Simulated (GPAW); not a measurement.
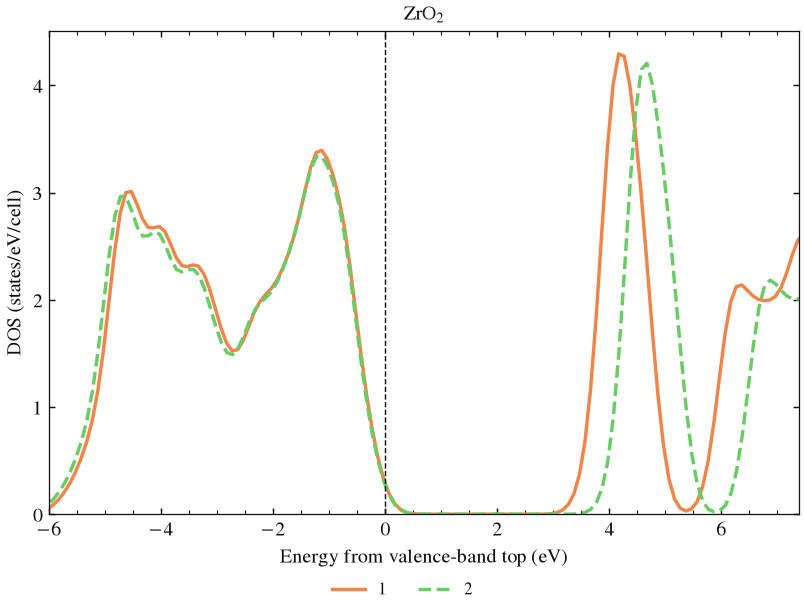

Total densities of states of fluorite-type ZrO$_{2}$, space group Fm-3m (No. 225), 3 atoms in the primitive cell (cubic a = 5.090 Å), by two methods on the same cell. The DOS curves are built from the levels of the k mesh with Gaussians 0.55 eV wide, which also blur the band edges; ripples of that width can come from the mesh. Each is counted from its own valence-band top.

Q: Which curve is which? The methods: r2SCAN, RPBE.

A: 1 is RPBE; 2 is r2SCAN. RPBE gives a gap of 3.40 eV and r2SCAN gives a gap of 3.89 eV.

Settings. RPBE: the program's PAW data sets (release 1.2.1) made for this functional, no spin polarisation, no spin-orbit coupling, 9×9×9 k mesh, 800 eV cutoff, Fermi-Dirac smearing of 0.05 eV (GPAW). r2SCAN: GPAW PAW data sets (gpaw-data 1.2.1), no spin polarisation, no spin-orbit coupling, 9×9×9 k mesh, 800 eV cutoff, Fermi-Dirac smearing of 0.05 eV (GPAW).

Gaps are the smallest over all k points computed. The cell is at 7 GPa in RPBE and −1 GPa in r2SCAN. LDA, GGA and most meta-GGA functionals understate gaps. The usual form of ZrO2 is monoclinic (baddeleyite). r2SCAN: the PAW data sets were made with another functional.

Wall-clock times with 3 atoms in the input: RPBE band structure, 65 s; r2SCAN band structure, 2.2 min. They ran on one thread of Arm Neoverse V2. Each time covers all that its run computed. The hosts were shared with other jobs, which can slow a run.
